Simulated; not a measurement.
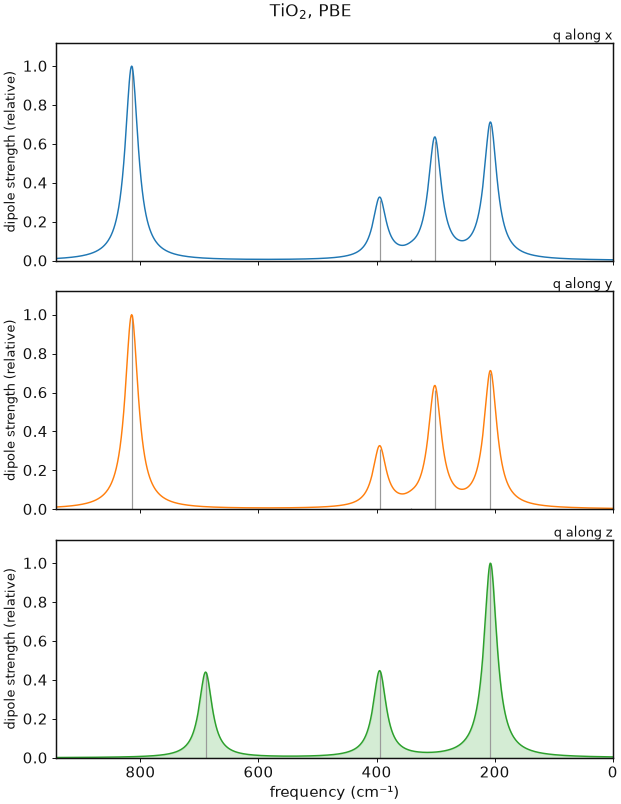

The picture above shows the polar optical modes, transverse and longitudinal, for each direction of approach to the zone centre for TiO₂, space group I4_1/amd (No. 141). Lines are broadened by Lorentzians of 27 cm⁻¹ full width; each panel is scaled to its strongest line.

Structure:
```
CELL_PARAMETERS angstrom
-1.89942 1.89942 4.85021
1.89942 -1.89942 4.85021
1.89942 1.89942 -4.85021
ATOMIC_POSITIONS crystal
Ti 0.00000 0.00000 0.00000
Ti 0.75000 0.25000 0.50000
O 0.20646 0.20646 0.00000
O 0.95646 0.45646 0.50000
O 0.54354 0.04354 0.50000
O 0.79354 0.79354 0.00000
```

Calculation: optical phonons of an insulator on the approach to the zone centre along x, y and z with the field of polar modes, imaginary frequencies are negative; plane waves with PAW datasets. Level: PBE, no spin polarisation.

wave cutoff 420 eV; k mesh 10×10×10; occupations fixed; pressure 0 GPa.

> Where do the polar lines stronger than 2 % of the strongest lie for each direction?

Along x the polar lines lie at 207.2, 301.4, 394.9, 814.8 cm⁻¹; along y the polar lines lie at 207.2, 301.4, 394.9, 814.8 cm⁻¹; along z the polar lines lie at 207.2, 394.9, 689.6 cm⁻¹.

Keep in mind: response not fully shown to be converged on the k mesh.
